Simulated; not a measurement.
System: Hf$_{2}$S.

Input

```
crystal:
  lattice:
    - [3.3796671509, 0.0, 0.0]
    - [-1.6898335755, 2.9268776091, 0.0]
    - [0.0, 0.0, 11.779730835]
  atoms:
    - { symbol: Hf, position: [0.6666666667, 0.3333333333, 0.8986176343] }
    - { symbol: Hf, position: [0.3333333333, 0.6666666667, 0.3986176343] }
    - { symbol: Hf, position: [0.6666666667, 0.3333333333, 0.6013823657] }
    - { symbol: Hf, position: [0.3333333333, 0.6666666667, 0.1013823657] }
    - { symbol: S, position: [0.0, 0.0, 0.75] }
    - { symbol: S, position: [0.0, 0.0, 0.25] }
basis:
  ecutwfc: 420
kpoints:
  mp_grid: { grid: [12, 12, 4] }
hamiltonian:
  xc: pbesol
scf:
  occupations: { method: gaussian, width: 0.1 }
output:
  forces: true
  stress: true
  eigenvalues: true
  write_density: true
  write_potential: true
  elf: true
  volumetric_format: npy
relax:
  adjacent_minimum: "off"
  f_tol: 0.01
  max_steps: 30
  cell: { stress_tol: 0.1, fix: [volume] }
```

Launched as:

```sh
dft run input.yaml --threads 1 --pin off --max-ram 2560MiB --backend cpu --events-out ev --progress --plain --runs-dir out
```

Below, planes, directions and counts refer to the conventional cell (a = 3.39 Å, b = 3.39 Å, c = 11.74 Å, α = 90.00°, β = 90.00°, γ = 120.00°).

The fields are those of the run's last geometry, not of the input's.

Space group P6₃/mmc; a structure from a database of computed crystals, not necessarily the ambient phase; changed on purpose from its base cell (volume × 1.03, shape and atoms relaxed); computed pressure about −4 GPa in this cell.

All numbers below come from DFT PBEsol, scalar-relativistic, plane waves, PAW.

**Predict the valence pseudo-density and electron localisation function between the atoms.**

Hf–S (2.62 Å): ρ is about 0.36 e/Å³ halfway; the ELF peaks at about 0.85 in the valence shell of S, 0.8 Å from its nucleus, and is about 0.30 at the midpoint: no shared electron pair shows on this line.
Hf–Hf (3.08 Å): the density is about 0.21 e/Å³ at the midpoint; the ELF is about 0.25 at the midpoint (no localised pair shows between them).
The ELF has a maximum of about 0.85 in the space between the atoms, 2.0 Å from four Hf atoms, on no atom or two-centre bond.

**Does the calculation give a band gap?**

It has no gap at the Fermi level at this level of theory.

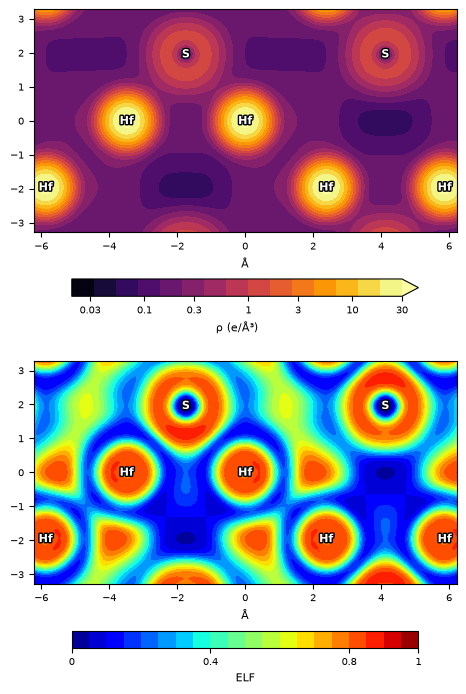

Computed valence pseudo-density and electron localisation function on the (110) plane of the conventional cell, in this order. 

Core electrons are frozen (PAW), and the valence fields are smoothed inside the atomic spheres.

Timing: a run of the PBEsol fixed-volume relaxation behind this (6 atoms in its input) took 2.3 min (wall time) on one thread of Arm Neoverse V2, with a peak memory of 0.62 GiB. The host was shared, and the program was a development build.
